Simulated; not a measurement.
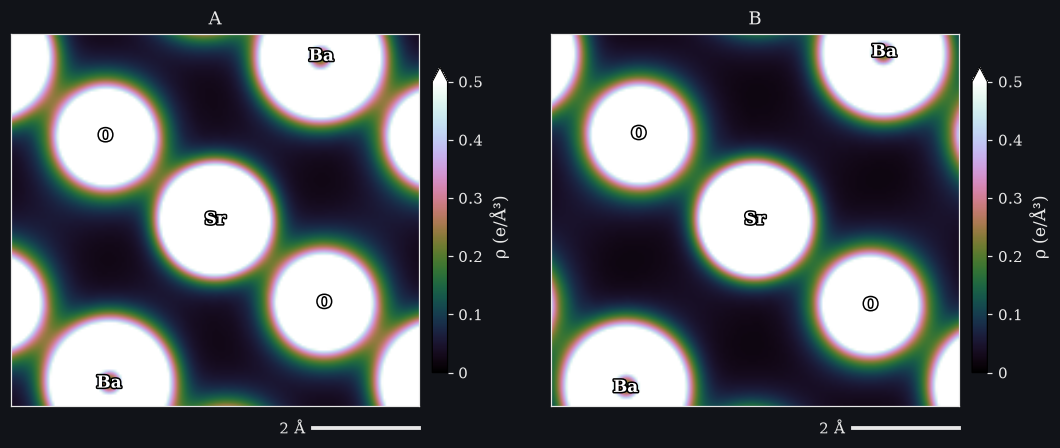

BaSrO₂. The valence pseudo-density of two cells that differ in size and shape, on the (101̄) plane of each (indices in the axes of the calculation cell), at one length scale and on one colour scale; one has 18.5 and the other 21.4 Å³ an atom.

Method: DFT PBEsol, scalar-relativistic, plane waves, PAW.

The density is the valence pseudo-density of a PAW calculation; it isn't the true density close to the nuclei.

The larger cell:

```
Ba Sr O
1.0
     3.85740    0.00000    0.00000
    -1.92870    1.11354    6.64320
     1.92870   -3.34061    0.00000
Ba Sr O
1 1 2
Cartesian
  0.0000 0.0000 0.0000
  1.9287 -1.1135 3.3216
  3.8574 -2.2271 1.7601
  0.0000 0.0000 4.8831
```

The smaller cell: a = 3.801 Å, b = 6.300 Å, c = 3.801 Å, α = 107.56°, β = 60.00°, γ = 107.56°.

> Which panel shows the smaller cell, and what does the compression change?

Panel A is the smaller cell, by 14 % in volume. From the larger cell to the smaller, Sr–O goes from 2.72 to 2.60 Å, and the density at its midpoint from 0.17 to 0.23 e/Å³; the pressure goes from −9 to 0.9 GPa; the Kohn–Sham gap goes from 2.6 eV to 2.6 eV.

Cost: of two timed runs behind this (PBEsol single point; inputs of 4 atoms), the shorter needed 16 s of wall time and the longer 18 s, on one thread of Arm Neoverse V1. Launch command: `dft run input.yaml --threads 1 --pin off --max-ram 2048MiB --backend cpu --events-out ev --progress --plain --runs-dir out`. The hosts were shared, so the times are rough. The program was a development build.
